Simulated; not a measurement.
# Two runs on TiAl

System: TiAl (P-6m2, 2 atoms in the cell).
Method of run A: DFT PBEsol, scalar-relativistic, plane waves, PAW, no spin polarisation.

The structure derives from a Materials Project entry. Text and figures count atoms from 1; the logs count them from 0 in places.

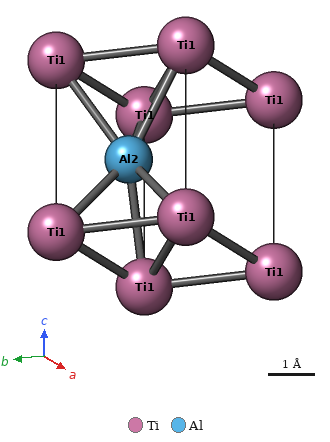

Figure 1. The structure (ball-and-stick view of the cell of the calculation, seen at an oblique angle; atoms are numbered from 1 in the order of the input). An atom can appear more than once, as a periodic image. Near neighbours in the periodic cell (some may lie outside the picture): Ti has 6 Al at 2.82 Å and 6 Ti at 2.91 Å; Al has 6 Al at 2.91 Å and 6 Ti at 2.82 Å.

Input, run A:
```yaml
crystal:
  lattice:
    - [2.9102711662, 0.0, 0.0]
    - [-1.4551355831, 2.5203687618, 0.0]
    - [0.0, 0.0, 4.53774051]
  atoms:
    - { symbol: Ti, position: [0.0, 0.0, 0.0] }
    - { symbol: Al, position: [0.3333333333, 0.6666666667, 0.5] }
basis:
  ecutwfc: 420
kpoints:
  mp_grid: { grid: [18, 18, 10] }
hamiltonian:
  xc: pbesol
scf:
  occupations: { method: gaussian, width: 0.15 }
output:
  forces: true
  stress: true
  eigenvalues: true
```

Command:
```bash
dft run input.yaml --threads 1 --pin off --max-ram 2560MiB --backend cpu --events-out ev --progress --plain --runs-dir out
```

Hardware: 1 thread of Intel Xeon @ 2.50GHz (Skylake/Cascade Lake), 189 GiB of memory available, shared host.

Output, shortened to warnings, some set-up lines, iterations and results (run A):
```
Basis set: ecut = 420 eV, 627 PW (Γ), exchange–correlation on 40×40×64 points (8 copies of the dense FFT grid, shifted against one another)
Symmetry: 12 space group operations
k-points: 222 of 3240 (time reversal used)
Initial density: superposition of atomic densities (neutral atoms: chi_scale 0, normalization atom), corrected by the library's trained network
[...]
SCF iter   1: F=—  HF=-2998.952252 eV  |F-HF|=—  |Δ(HF+E_count)|=         —  Δρ=8.86e-3  dr2=3.05e-2  ethr=1.77e-3  ⟨swp⟩=5.0  Hψ=13472  notcnv=0
SCF iter   2: F=—  HF=-2998.947379 eV  |F-HF|=—  |Δ(HF+E_count)|=   4.87e-3  Δρ=4.87e-3  dr2=1.09e-2  ethr=2.03e-4  ⟨swp⟩=1.0  Hψ=4440  notcnv=0
SCF iter   3: F=—  HF=-2998.945317 eV  |F-HF|=—  |Δ(HF+E_count)|=   2.06e-3  Δρ=7.33e-4  dr2=3.71e-4  ethr=7.27e-5  ⟨swp⟩=2.0  Hψ=3018  notcnv=0
SCF iter   4: F=—  HF=-2998.945227 eV  |F-HF|=—  |Δ(HF+E_count)|=   9.02e-5  Δρ=2.12e-4  dr2=1.09e-5  ethr=2.47e-6  ⟨swp⟩=2.3  Hψ=3655  notcnv=0
SCF iter   5: F=—  HF=-2998.945212 eV  |F-HF|=—  |Δ(HF+E_count)|=   1.48e-5  Δρ=3.91e-5  dr2=3.79e-7  ethr=7.29e-8  ⟨swp⟩=2.9  Hψ=4380  notcnv=0
SCF iter   6: F=-2998.945212 eV  HF=-2998.945212 eV  |F-HF|=2.74e-10  |Δ(HF+E_count)|=   4.60e-9  Δρ=3.59e-6  dr2=1.88e-9  ethr=6.67e-10  ⟨swp⟩=5.3  Hψ=11535  notcnv=0
SCF 1 converged in 6 iterations: F = -2998.945212 eV  dr2 = 1.88e-9
SCF converged after 6 iterations
Free energy (F): -2998.945212 eV
Harris-Foulkes:  -2998.945212 eV  (|F-HF|=2.74e-10)
Internal energy: -2998.914925 eV  (E = F + TS)
E sigma→0 (E₀):  -2998.930068 eV
Entropy (-TS):   -0.030288 eV (-15.144 meV/atom)
Fermi energy:    10.331170 eV
--- Per-component energies (eV) ---
  E_band       = -170.321739
  E_kinetic    = 295.070386
  E_local      = -1135.198219  (includes V_loc(G=0)·N_el)
  E_nonlocal   = 19.870810
  E_hartree    = 487.382259
  E_xc         = -136.213016
  E_vxc        = -150.789264  (∫ρ·V_xc dr)
  E_paw        = -1477.266320  (= ΣΔE_a)
  E_vpaw       = -174.039139  (= ΣTr[D̂ρ^β])
  E_aug_tail   = 0.000109  (compensation charges beyond the density's cutoff)
  E_ewald      = -1052.719457
  E_core_change = 0.158523  (= ΣΔE_core)
  E_smearing   = -0.030288  (= −TS)
  E_closure    = 0.000000  (closes the sum)
  Σ components = -2998.945212   (vs F -2998.945212, Δ=0.00e0)
--- Forces (eV/Å), atoms counted from 1 ---
  atom   1  Ti     0.00000000     0.00000000     0.00000000
  atom   2  Al    -0.00000000     0.00000000     0.00000000
  max |Σ_I F_I| component: 8.33e-17 eV/Å
--- Stress (GPa, compression-positive) ---
       -3.637562       0.000000       0.000000
        0.000000      -3.637562       0.000000
        0.000000       0.000000       0.880966
  P = ⅓ Tr σ = -2.1314 GPa (-21.314 kbar)
```

Run B used a changed input.

The two runs side by side:

| quantity | run A | run B |
| --- | --- | --- |
| outcome | converged | converged |
| free energy per atom (eV) | −1499.4726 | −1499.4713 |
| energy per atom, smearing taken to zero (eV) | −1499.4650 | −1499.4638 |
| gap on the mesh (eV) | 0.00 | 0.00 |
| pressure (GPa) | −2.13 | −3.92 |
| volume per atom (Å³) | 16.64 | 16.90 |
| largest force (eV/Å) | 0.000 | 0.000 |
| SCF iterations | 6 | 6 |
| irreducible k-points | 222 | 222 |
| plane waves at Γ | 627 | 639 |
| wall time (shared host) | 13 s | 14 s |

Which change of the input explains these differences?

The change (lines with − go, lines with + come):
```diff
-    - [0.0, 0.0, 4.53774051]
+    - [0.0, 0.0, 4.607911755]
```

With the same functional and potentials, run B lies 1.3 meV per atom higher. The pressure goes from −2.13 to −3.92 GPa. The volume per atom goes from 16.64 to 16.90 Å³. The number of SCF iterations is the same. The plane waves at Γ go from 627 to 639.

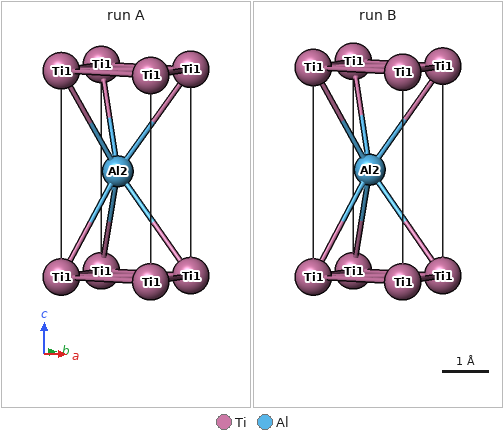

Figure 2. The two input geometries at one scale (ball-and-stick view of the cell of the calculation, seen at an oblique angle). No atom moves by more than 0.005 Å relative to the cell. Cell: a = b stay at 2.910 Å, c 4.538 → 4.608 Å (+1.5 %). Volume +1.5 %. Among the contacts that change: Ti1–Al2 2.823 → 2.852 Å.

Output, shortened to warnings, some set-up lines, iterations and results (run B):
```
Basis set: ecut = 420 eV, 639 PW (Γ), exchange–correlation on 40×40×64 points (8 copies of the dense FFT grid, shifted against one another)
Symmetry: 12 space group operations
k-points: 222 of 3240 (time reversal used)
Initial density: superposition of atomic densities (neutral atoms: chi_scale 0, normalization atom), corrected by the library's trained network
[...]
SCF iter   1: F=—  HF=-2998.949463 eV  |F-HF|=—  |Δ(HF+E_count)|=         —  Δρ=8.68e-3  dr2=3.06e-2  ethr=1.77e-3  ⟨swp⟩=5.0  Hψ=13465  notcnv=0
SCF iter   2: F=—  HF=-2998.944834 eV  |F-HF|=—  |Δ(HF+E_count)|=   4.63e-3  Δρ=4.83e-3  dr2=1.13e-2  ethr=2.04e-4  ⟨swp⟩=1.0  Hψ=4440  notcnv=0
SCF iter   3: F=—  HF=-2998.942784 eV  |F-HF|=—  |Δ(HF+E_count)|=   2.05e-3  Δρ=7.57e-4  dr2=4.21e-4  ethr=7.55e-5  ⟨swp⟩=2.0  Hψ=3004  notcnv=0
SCF iter   4: F=—  HF=-2998.942681 eV  |F-HF|=—  |Δ(HF+E_count)|=   1.03e-4  Δρ=2.10e-4  dr2=9.92e-6  ethr=2.81e-6  ⟨swp⟩=2.3  Hψ=3674  notcnv=0
SCF iter   5: F=—  HF=-2998.942659 eV  |F-HF|=—  |Δ(HF+E_count)|=   2.16e-5  Δρ=3.50e-5  dr2=3.15e-7  ethr=6.61e-8  ⟨swp⟩=2.7  Hψ=4221  notcnv=0
SCF iter   6: F=-2998.942659 eV  HF=-2998.942659 eV  |F-HF|=5.72e-10  |Δ(HF+E_count)|=   2.27e-8  Δρ=3.45e-6  dr2=2.27e-9  ethr=6.67e-10  ⟨swp⟩=5.3  Hψ=11460  notcnv=0
SCF 1 converged in 6 iterations: F = -2998.942659 eV  dr2 = 2.27e-9
SCF converged after 6 iterations
Free energy (F): -2998.942659 eV
Harris-Foulkes:  -2998.942659 eV  (|F-HF|=5.72e-10)
Internal energy: -2998.912735 eV  (E = F + TS)
E sigma→0 (E₀):  -2998.927697 eV
Entropy (-TS):   -0.029924 eV (-14.962 meV/atom)
Fermi energy:    10.148638 eV
--- Per-component energies (eV) ---
  E_band       = -173.191032
  E_kinetic    = 294.464966
  E_local      = -1149.361858  (includes V_loc(G=0)·N_el)
  E_nonlocal   = 19.809094
  E_hartree    = 493.158807
  E_xc         = -135.963642
  E_vxc        = -150.465643  (∫ρ·V_xc dr)
  E_paw        = -1477.193856  (= ΣΔE_a)
  E_vpaw       = -173.953978  (= ΣTr[D̂ρ^β])
  E_aug_tail   = 0.000113  (compensation charges beyond the density's cutoff)
  E_ewald      = -1043.984882
  E_core_change = 0.158523  (= ΣΔE_core)
  E_smearing   = -0.029924  (= −TS)
  E_closure    = -0.000000  (closes the sum)
  Σ components = -2998.942659   (vs F -2998.942659, Δ=0.00e0)
--- Forces (eV/Å), atoms counted from 1 ---
  atom   1  Ti     0.00000000    -0.00000000     0.00000000
  atom   2  Al     0.00000000     0.00000000    -0.00000000
  max |Σ_I F_I| component: 5.32e-17 eV/Å
--- Stress (GPa, compression-positive) ---
       -4.667053       0.000000       0.000000
        0.000000      -4.667053      -0.000000
        0.000000      -0.000000      -2.427207
  P = ⅓ Tr σ = -3.9204 GPa (-39.204 kbar)
```
